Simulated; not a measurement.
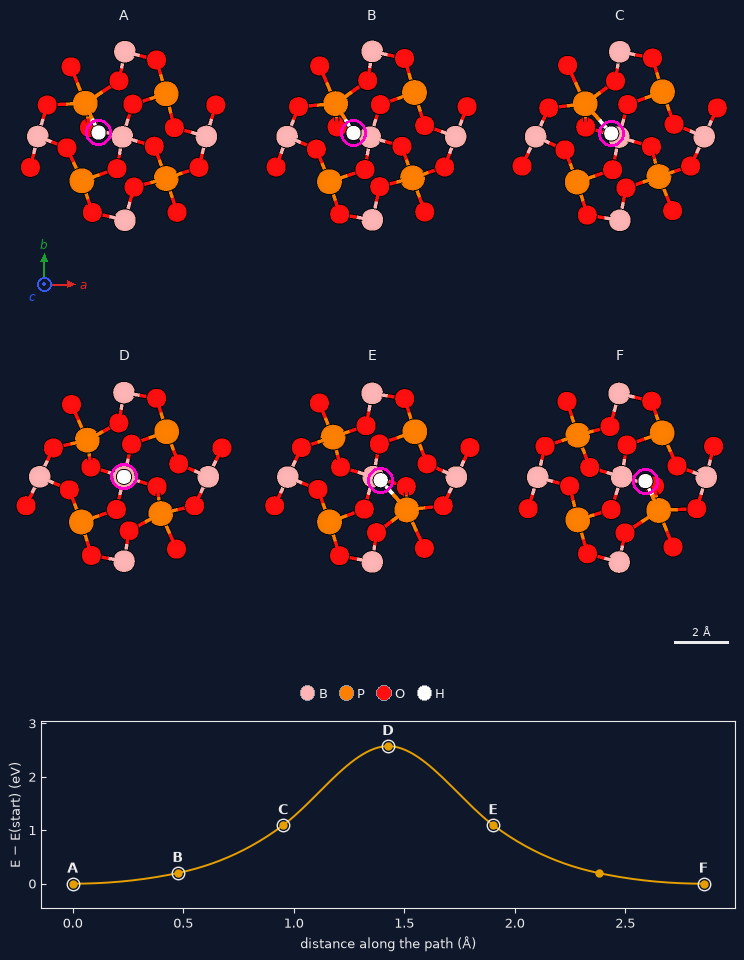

A nudged-elastic-band calculation for a defect cell of composition B$_{4}$P$_{4}$HO$_{16}$ (cell charge −1) (25 atoms in the cell). Images are numbered from 0 (start) to 6 (end). Frames A to F are images 0, 1, 2, 3, 4, 6. A ball-and-stick model of the atoms within 4.0 Å of the middle of the path, seen along the c axis. The moving atom is ringed, with any periodic copies. Bonds to atoms that aren't drawn are left out.

Method: DFT PBE, scalar-relativistic, plane waves, PAW. Settings: plane-wave cutoff 420 eV; k-point mesh 2 × 2 × 2; Gaussian smearing 0.02 eV; 5 movable images; climbing image.

Question: Read off the barrier and say what moves.

Answer: The barrier is about 2.58 eV in both directions, with image 3 at the top; the ends have the same energy. The H atom travels furthest, 1.92 Å from end to end, roughly along +a, on a path that bends up to 0.26 Å away from the straight line. At the highest image its nearest neighbour (O) is 2.03 Å away, against 1.41 Å at the start, and the surrounding atoms stand up to 0.21 Å off the mean of their end positions. Breaking: H–P (1.41 → 3.18 Å). Forming: H–P (3.18 → 1.41 Å). The band converged in 9 iterations. The largest component of the band force went from 2.5 to 0.039 eV/Å. The climbing image converged on the top of the path. Its curvatures weren't checked.

Limits of the set-up: the periodic images lie only 6.3 Å apart, so the values are limited by the cell's size; the cell is charged, on a uniform background, and energies carry no finite-size correction.

Time and hardware: the PBE path search behind this (25 atoms in its input) took 2 min on 4 threads of Intel Xeon at 2.6 GHz (Ice Lake), with a peak memory of 1.1 GiB. Launch command: `dft run input.yaml --threads 4 --pin off --max-ram 8192MiB --backend cpu --events-out ev --progress --plain --runs-dir out`. The host was shared, so the time is rough. The program was a development build.
